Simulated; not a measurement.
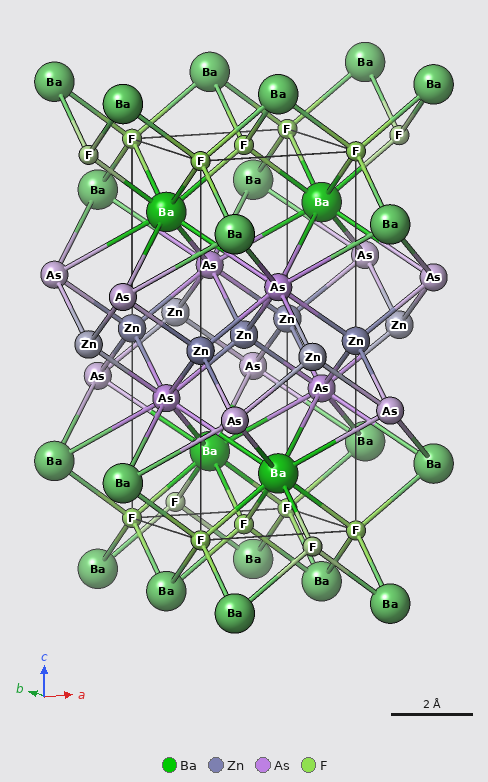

*The input geometry (ball-and-stick view of the cell of the calculation, seen slightly off an axis; neighbours outside the cell are drawn fainter).*

Near neighbours in the crystal (not all of them lie inside the picture): Ba has 4 As at 3.46 Å and 4 F at 2.63 Å; Zn has 4 As at 2.58 Å; As has 4 Ba at 3.46 Å and 4 Zn at 2.58 Å; F has 4 Ba at 2.63 Å.

BaZnAsF: band-structure calculation (part 1 of 2)

System: BaZnAsF (P4/nmm, 8 atoms in the cell).
Method: DFT, HSE06, plane waves, PAW, no spin polarisation (unnamed code).

The structure derives from a Materials Project entry. The geometry comes from this level: r2SCAN. Figures and captions count atoms from 1; the log counts them from 0 in places.

### Input file
```yaml
crystal:
  lattice:
    - [4.234958145, 0.0, 0.0]
    - [0.0, 4.234958145, 0.0]
    - [0.0, 0.0, 9.5566186591]
  atoms:
    - { symbol: Ba, position: [0.0, 0.5, 0.8365342104] }
    - { symbol: Ba, position: [0.5, 0.0, 0.1634657896] }
    - { symbol: Zn, position: [0.5, 0.5, 0.5] }
    - { symbol: Zn, position: [0.0, 0.0, 0.5] }
    - { symbol: As, position: [0.0, 0.5, 0.3454519064] }
    - { symbol: As, position: [0.5, 0.0, 0.6545480936] }
    - { symbol: F, position: [0.5, 0.5, 0.0] }
    - { symbol: F, position: [0.0, 0.0, 0.0] }
kpoints:
  mp_grid: { grid: [4, 4, 2] }
  band_path:
    path:
      - [0.0, 0.0, 0.0]
      - [0.0, 0.5, 0.0]
      - [0.5, 0.5, 0.0]
      - [0.0, 0.0, 0.5]
      - [0.0, 0.5, 0.5]
      - [0.5, 0.5, 0.5]
    npoints: 1
hamiltonian:
  xc: hse06
scf:
  occupations: { method: fixed }
  n_extra_bands: 6
output:
  forces: true
  stress: true
  eigenvalues: true
```

Hardware: 4 threads of Intel Xeon (Sapphire Rapids), 64 GiB of memory available, shared host.

Launched with:
```bash
dft run input.yaml --threads 4 --pin off --max-ram 7372MiB --backend cpu --events-out ev --progress --plain --runs-dir out
```

### The program's output
```
Warning: output.stress: scf.convergence.dr2_threshold = 1e-7 eV (the SCF's general default) is looser than the 8e-10 eV advised for a printed stress (1e-10 eV for each atom of the cell: 8). What an SCF threshold leaves in a stress goes as its square root, and in the free energy as the threshold itself, and one threshold admits the most on a small cell: of the crystals measured, under no hybrid functional and no lock of the moments, on runs that ended without the residual-converged pass, on stresses that held no estimate of that error, the worst erred by over 100 MPa in a component at 1e-7 eV an atom and by under 5 at 1e-10. Set scf.convergence.dr2_threshold to 8e-10 eV or tighter. The threshold is an SCF's pass mark: one that does not reach it within its budget of iterations ends unconverged, or closes short of it on a stop that the run arms, and scf.convergence.dr2_threshold's page says what that costs each kind of run
Warning: output.stress: scf.exx.energy_threshold = 1e-6 eV is looser than the 8e-8 eV advised for a stress under a hybrid functional (1e-8 eV for each atom of the cell: 8). Every SCF of the exchange loop can meet its threshold on dr2 while the loop round them stops early: no threshold on dr2 bounds what that leaves in the stress. Set scf.exx.energy_threshold to 8e-8 eV or tighter. The threshold is the loop's pass mark: a loop that does not reach it within its budget of cycles ends unconverged, and scf.exx.energy_threshold's page has the law
scf.n_extra_bands = 6 over 44 filled bands (N_el = 88.0): the run solves 50 bands
Engine: dft, x86_64-unknown-linux-gnu
Pseudopotentials: kind: paw
Pseudopotential: Ba, paw, valence charge 10, recommended cutoff 420 eV (normal), Ba.paw
Pseudopotential: Zn, paw, valence charge 12, recommended cutoff 420 eV (normal), Zn.paw
Pseudopotential: As, paw, valence charge 15, recommended cutoff 420 eV (normal), As.paw
Pseudopotential: F, paw, valence charge 7, recommended cutoff 420 eV (normal), F.paw
Functional definition: HSE06
  parameter a = 0.25
  parameter omega = 0.11/bohr
  exchange = pbe_x - a*pbe_x_sr(omega) + a*exact_x_sr(omega)
  correlation = pbe_c
davidson cushion auto → on  (no smearing: the cushion is to keep the highest requested band from converging to the state above it; pin scf.eigensolver.cushion to override)
Crystal: 8 atoms, lattice volume = 171.397 Å³
Basis set: ecut = 420 eV, 3343 PW (Γ), exchange–correlation on 60×60×128 points (8 copies of the dense FFT grid, shifted against one another)
Bands: 50, of which v1, the nominal top of the filled ones, is band 44 counted from 1 (43 counted from 0)
Symmetry: 16 space group operations
Space group: P4/nmm (ITA 129), of the structure as read, at distance tolerance 5.6e-5 Å
k-points: 12 of 32
Non-local potential: Ba, projectors of the file, l = 0: 3, l = 1: 2, l = 2: 2, l = 3: 2
Non-local potential: Zn, projectors of the file, l = 0: 2, l = 1: 2, l = 2: 3, l = 3: 1
Non-local potential: As, projectors of the file, l = 0: 2, l = 1: 2, l = 2: 3, l = 3: 1
Non-local potential: F, projectors of the file, l = 0: 2, l = 1: 2, l = 2: 1
PAW form: soft (Blöchl's): semilocal exchange-correlation on the pseudo side does not see the compensation charge
PAW frozen core: Ba, regenerated for the run's functional, and the local potential with it (the file was generated under x = pbe(κ = 0.804, μ = 0.2195149727645171), c = pbe(β = 0.06672455060314922))
PAW frozen core: Zn, regenerated for the run's functional, and the local potential with it (the file was generated under x = pbe(κ = 0.804, μ = 0.2195149727645171), c = pbe(β = 0.06672455060314922))
PAW frozen core: As, regenerated for the run's functional, and the local potential with it (the file was generated under x = pbe(κ = 0.804, μ = 0.2195149727645171), c = pbe(β = 0.06672455060314922))
PAW frozen core: F, regenerated for the run's functional, and the local potential with it (the file was generated under x = pbe(κ = 0.804, μ = 0.2195149727645171), c = pbe(β = 0.06672455060314922))
PAW one-centre angular grid: Ba, 194 points (default); XC on 64 Gauss nodes
PAW one-centre angular grid: Zn, 590 points (default); XC on 64 Gauss nodes
PAW one-centre angular grid: As, 590 points (default); XC on 64 Gauss nodes
PAW one-centre angular grid: F, 110 points (default); XC on 64 Gauss nodes
Initial density: superposition of atomic densities (neutral atoms: chi_scale 0, normalization atom), corrected by the library's trained network
Initial wavefunctions: pseudopotential atomic-orbital guess
Functional: x = pbe(κ = 0.804, μ = 0.2195149727645171), c = pbe(β = 0.06672455060314922), warm-up for x = pbe(κ = 0.804, μ = 0.2195149727645171) + 0.25 (exact − pbe) at short range (hse, ω = 0.20786987370883472 Å⁻¹), c = pbe(β = 0.06672455060314922); HSE06 as pw.x's `hse` composes it (authors' and Libxc's form: `xc: wpbeh`)
SCF iter   1: F=—  HF=-29875.702175 eV  |F-HF|=—  |Δ(HF+E_count)|=         —  Δρ=1.88e-3  dr2=5.34e-3  ethr=1.77e-3  ⟨swp⟩=13.2  Hψ=2987  notcnv=0
preconditioner: auto → none  [insulator: Δε(μ)=0.262 eV  Ē_g=10.200 eV  n_scr=38 (ndim 8)  ℏωp=22.0 eV  f_vac=0.019]
SCF iter   2: F=—  HF=-29875.705570 eV  |F-HF|=—  |Δ(HF+E_count)|=   3.39e-3  Δρ=7.23e-4  dr2=2.04e-3  ethr=6.07e-6  ⟨swp⟩=8.1  Hψ=2580  notcnv=0  defer=12
SCF iter   3: F=—  HF=-29875.705284 eV  |F-HF|=—  |Δ(HF+E_count)|=   2.87e-4  Δρ=4.13e-4  dr2=3.35e-4  ethr=2.32e-6  ⟨swp⟩=5.8  Hψ=1702  notcnv=0  defer=3
SCF iter   4: F=—  HF=-29875.705444 eV  |F-HF|=—  |Δ(HF+E_count)|=   1.61e-4  Δρ=2.76e-4  dr2=1.17e-4  ethr=3.80e-7  ⟨swp⟩=5.5  Hψ=1596  notcnv=0
iter 5 solved again at ethr=4.78e-9 eV; its pass at ethr=1.33e-7 eV (dr2=4.21e-6 eV) is discarded
SCF iter   5: F=-29875.705470 eV  HF=-29875.705462 eV  |F-HF|=7.80e-6  |Δ(HF+E_count)|=   1.75e-5  Δρ=7.23e-5  dr2=4.54e-6  ethr=4.78e-9  ⟨swp⟩=5.2  Hψ=3677  notcnv=0
SCF 1 stopped early in 5 iterations: F = -29875.705470 eV  dr2 = 4.54e-6
  greatest PAW one-centre occupation: 0.999 electrons in one spin orbital (limit 2), on the As atom at site 5 (counted from 0), in its partial waves of l = 2
Initial density: handed on by an earlier stage of this run
Initial wavefunctions: those handed on with the density
Functional: x = pbe(κ = 0.804, μ = 0.2195149727645171) + 0.25 (exact − pbe) at short range (hse, ω = 0.20786987370883472 Å⁻¹), c = pbe(β = 0.06672455060314922); HSE06 as pw.x's `hse` composes it (authors' and Libxc's form: `xc: wpbeh`)
Exchange kernel: α = 0.2500, screened, ω = 0.2079 Å⁻¹, Wigner–Seitz truncation, v(0) = 1040.9127 eV·Å³, q-mesh 4×4×2, nearest image of the exchange supercell L = 16.94 Å, pair-density grid 24×24×45, without the augmentation charges, whose exchange is taken in its separable form by FFT convolution over the k-point mesh (sized by the pseudopotential files, 30×30×64 at the most), smooth part of the exact exchange by density-matrix convolution
Frozen-core exchange: fock
SCF iter   1: F=—  HF=-29887.859859 eV  |F-HF|=—  |Δ(HF+E_count)|=         —  Δρ=1.61e-2  dr2=2.73e-1  ethr=5.16e-8  ⟨swp⟩=10.9  Hψ=4751  notcnv=0
preconditioner: auto → none  [insulator: Δε(μ)=0.964 eV  Ē_g=12.377 eV  n_scr=38 (ndim 8)  ℏωp=22.0 eV  f_vac=0.019]
SCF iter   2: F=—  HF=-29887.773082 eV  |F-HF|=—  |Δ(HF+E_count)|=   8.68e-2  Δρ=4.77e-3  dr2=2.79e-2  ethr=5.16e-8  ⟨swp⟩=9.8  Hψ=4103  notcnv=0  defer=9
SCF iter   3: F=—  HF=-29887.788413 eV  |F-HF|=—  |Δ(HF+E_count)|=   1.53e-2  Δρ=3.59e-3  dr2=1.12e-2  ethr=5.16e-8  ⟨swp⟩=8.7  Hψ=3559  notcnv=0
SCF iter   4: F=—  HF=-29887.786785 eV  |F-HF|=—  |Δ(HF+E_count)|=   1.63e-3  Δρ=1.40e-3  dr2=1.71e-3  ethr=5.16e-8  ⟨swp⟩=7.2  Hψ=2723  notcnv=0  defer=14
SCF iter   5: F=—  HF=-29887.790601 eV  |F-HF|=—  |Δ(HF+E_count)|=   3.82e-3  Δρ=9.84e-4  dr2=2.62e-3  ethr=5.16e-8  ⟨swp⟩=7.9  Hψ=2798  notcnv=0  defer=17
SCF iter   6: F=—  HF=-29887.790175 eV  |F-HF|=—  |Δ(HF+E_count)|=   4.25e-4  Δρ=4.21e-4  dr2=1.53e-3  ethr=5.16e-8  ⟨swp⟩=8.3  Hψ=2813  notcnv=0  defer=12
SCF iter   7: F=—  HF=-29887.789802 eV  |F-HF|=—  |Δ(HF+E_count)|=   3.74e-4  Δρ=9.07e-5  dr2=8.26e-5  ethr=5.16e-8  ⟨swp⟩=5.8  Hψ=2253  notcnv=0
SCF iter   8: F=-29887.789784 eV  HF=-29887.789784 eV  |F-HF|=9.27e-8  |Δ(HF+E_count)|=   1.75e-5  Δρ=2.01e-5  dr2=4.10e-6  ethr=5.16e-8  ⟨swp⟩=4.6  Hψ=1513  notcnv=0
SCF 2 stopped early in 8 iterations: F = -29887.789784 eV  dr2 = 4.10e-6
  Residual-converged pass: ⟨swp⟩=4.1  Hψ=2262  notcnv=0  max |occ|·‖R‖ = 6.4e-6 eV (tolerance 6.7e-6 eV)  dr2=3.84e-6  dr2_onsite=9.49e-8  max |Δocc| = 0.0e0
hybrid outer 1: dexx = +3.922e-2 eV, tail = 1.77e-4 eV
Exchange kernel: α = 0.2500, screened, ω = 0.2079 Å⁻¹, Wigner–Seitz truncation, v(0) = 1040.9127 eV·Å³, q-mesh 4×4×2, nearest image of the exchange supercell L = 16.94 Å, pair-density grid 24×24×45, without the augmentation charges, whose exchange is taken in its separable form by FFT convolution over the k-point mesh (sized by the pseudopotential files, 30×30×64 at the most), smooth part of the exact exchange by density-matrix convolution
Frozen-core exchange: fock
SCF iter   1: F=—  HF=-29887.789335 eV  |F-HF|=—  |Δ(HF+E_count)|=         —  Δρ=5.19e-5  dr2=9.93e-6  ethr=1.00e-6  ⟨swp⟩=3.2  Hψ=1354  notcnv=0
preconditioner: auto → none  [insulator: Δε(μ)=1.017 eV  Ē_g=12.163 eV  n_scr=38 (ndim 8)  ℏωp=22.0 eV  f_vac=0.022]
SCF iter   2: F=—  HF=-29887.789338 eV  |F-HF|=—  |Δ(HF+E_count)|=   3.79e-6  Δρ=3.13e-5  dr2=1.21e-6  ethr=9.64e-9  ⟨swp⟩=5.0  Hψ=2393  notcnv=0  defer=2
SCF iter   3: F=—  HF=-29887.789341 eV  |F-HF|=—  |Δ(HF+E_count)|=   2.38e-6  Δρ=2.08e-5  dr2=6.21e-7  ethr=9.51e-10  ⟨swp⟩=5.7  Hψ=1889  notcnv=0  defer=9
SCF iter   4: F=—  HF=-29887.789341 eV  |F-HF|=—  |Δ(HF+E_count)|=   1.25e-7  Δρ=8.06e-6  dr2=4.70e-8  ethr=6.56e-10  ⟨swp⟩=4.0  Hψ=1462  notcnv=0  defer=2
SCF iter   5: F=—  HF=-29887.789341 eV  |F-HF|=—  |Δ(HF+E_count)|=   4.71e-8  Δρ=1.41e-6  dr2=3.72e-9  ethr=4.76e-11  ⟨swp⟩=6.5  Hψ=1876  notcnv=0  defer=6
SCF iter   6: F=-29887.789341 eV  HF=-29887.789341 eV  |F-HF|=4.37e-11  |Δ(HF+E_count)|=  6.18e-10  Δρ=3.23e-7  dr2=2.32e-10  ethr=3.36e-12  ⟨swp⟩=4.6  Hψ=1804  notcnv=0  defer=2
SCF 3 converged in 6 iterations: F = -29887.789341 eV  dr2 = 2.32e-10
  Residual-converged pass: ⟨swp⟩=3.1  Hψ=1764  notcnv=0  max |occ|·‖R‖ = 6.6e-7 eV (tolerance 7.2e-7 eV)  dr2=2.33e-10  dr2_onsite=2.32e-11  max |Δocc| = 0.0e0
hybrid outer 2: dexx = +2.841e-6 eV, tail = 7.11e-8 eV, Δε = 2.84e-3 eV (about 8.33e-5 eV left of the loop's levels), ΔF = 1.28e-2 eV/Å (tail 1.76e-3)
Exchange kernel: α = 0.2500, screened, ω = 0.2079 Å⁻¹, Wigner–Seitz truncation, v(0) = 1040.9127 eV·Å³, q-mesh 4×4×2, nearest image of the exchange supercell L = 16.94 Å, pair-density grid 24×24×45, without the augmentation charges, whose exchange is taken in its separable form by FFT convolution over the k-point mesh (sized by the pseudopotential files, 30×30×64 at the most), smooth part of the exact exchange by density-matrix convolution
Frozen-core exchange: fock
SCF iter   1: F=—  HF=-29887.789341 eV  |F-HF|=—  |Δ(HF+E_count)|=         —  Δρ=2.39e-6  dr2=5.98e-9  ethr=4.04e-10  ⟨swp⟩=5.8  Hψ=1438  notcnv=0
preconditioner: auto → none  [insulator: Δε(μ)=1.018 eV  Ē_g=12.163 eV  n_scr=38 (ndim 8)  ℏωp=22.0 eV  f_vac=0.022]
SCF iter   2: F=-29887.789341 eV  HF=-29887.789341 eV  |F-HF|=1.27e-10  |Δ(HF+E_count)|=   1.48e-9  Δρ=7.27e-7  dr2=5.65e-10  ethr=6.12e-12  ⟨swp⟩=5.0  Hψ=2159  notcnv=0  defer=2
SCF 4 converged in 2 iterations: F = -29887.789341 eV  dr2 = 5.65e-10
  Residual-converged pass: ⟨swp⟩=3.2  Hψ=1401  notcnv=0  max |occ|·‖R‖ = 7.0e-7 eV (tolerance 7.2e-7 eV)  dr2=5.72e-10  dr2_onsite=2.55e-10  max |Δocc| = 0.0e0
```

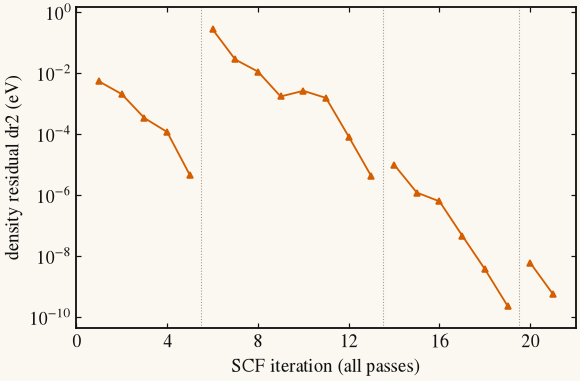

*Convergence of the self-consistent field: density residual dr2 against the SCF iteration. The run starts with a semilocal functional; after that each stretch between dotted lines is one SCF of the hybrid functional between two exact rebuilds of the exchange operator by the outer loop. Early passes are stopped at a loose threshold.*

The passes take 5, 8, 6 and 2 iterations.

```
hybrid outer 3: dexx = +1.022e-9 eV, tail = 1.66e-9 eV, Δε = 9.06e-5 eV (about 2.46e-5 eV left of the loop's levels), ΔF = 1.31e-4 eV/Å (tail 1.58e-4)
NSCF: frozen V_eff on 6 k-points
hybrid SCF converged: 3 outer / 16 inner (+5 warm-up), last move |dexx| = 1.02e-9 eV, tail = 1.66e-9 eV
Stability not checked: this state was not tested for a lower state beside it, because the functional holds exact exchange (a hybrid, or Hartree-Fock), whose exchange loop this test does not read (fock_operator; see scf.lower_state_search)
Free energy (F): -29887.789341 eV
Frozen-core exchange: fock
Harris-Foulkes:  -29887.789341 eV  (|F-HF|=1.27e-10)
Internal energy: -29887.789341 eV  (E = F + TS)
E sigma→0 (E₀):  -29887.789341 eV
Fermi energy:    8.777845 eV
```

The HSE06 single point behind this (8 atoms in its input) took 81 s (wall time) on 4 threads of Intel Xeon Platinum 8488C (Sapphire Rapids). The machine was shared, so the time is rough. The unnamed code was a development build.
